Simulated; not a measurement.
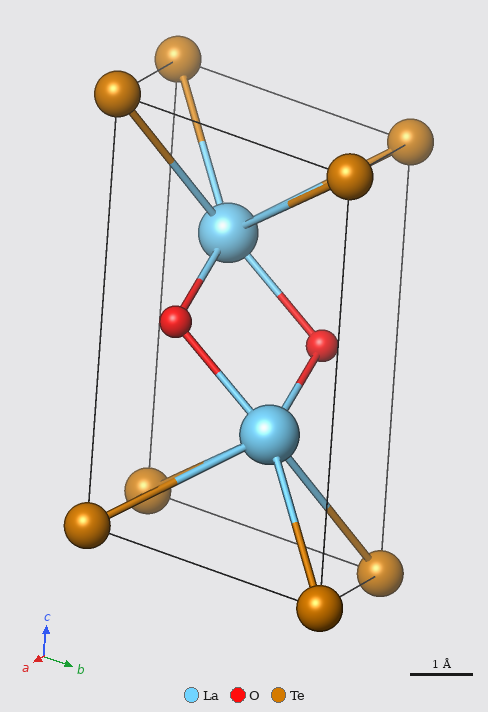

The figure gives a ball-and-stick picture of the atoms, viewed slightly off an axis. The lines enclose the cell (the run's own, in a reduced setting); boundary atoms appear with their images.

```
CELL_PARAMETERS angstrom
0.00000 -4.06182 0.00000
4.06182 0.00000 0.00000
-2.03091 2.03091 6.45862
ATOMIC_POSITIONS crystal
La 0.34600 0.34600 0.69200
La 0.65400 0.65400 0.30800
O 0.75000 0.25000 0.50000
O 0.25000 0.75000 0.50000
Te 0.00000 0.00000 0.00000
```

Theory: DFT, PAW plane waves, r2SCAN. Numerical settings: a cutoff energy of 500 eV, k-points about 0.24 Å⁻¹ apart, Fermi-Dirac smearing of 0.1 eV, no spin polarisation.

### What does a Bader analysis give?

La +2.00 e; Te -1.30 e; O -1.35 e.

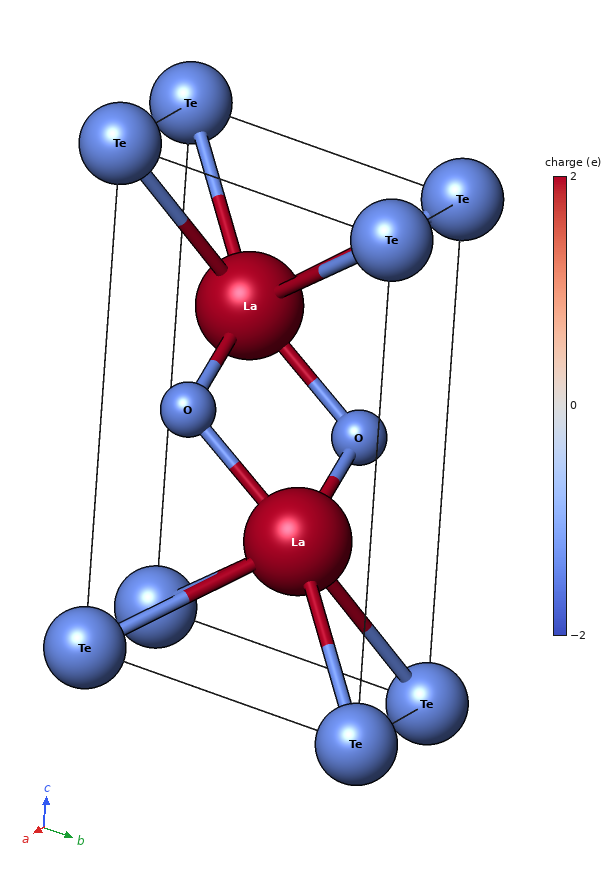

The atoms coloured by those charges.

Where the cell comes from: a structure as deposited in the Crystallography Open Database, scaled to 96.3 % of the listed volume. No relaxation was applied. The program was used for an electronic-structure calculation on it.

At this level of theory the cell isn't at rest (force components up to 0.7 eV/Å), so its distances can differ from those at equilibrium, the more so the softer the solid.

The run behind this (5 atoms in its input) took 67 s of wall time on one thread (processor not recorded). The program was a development build.
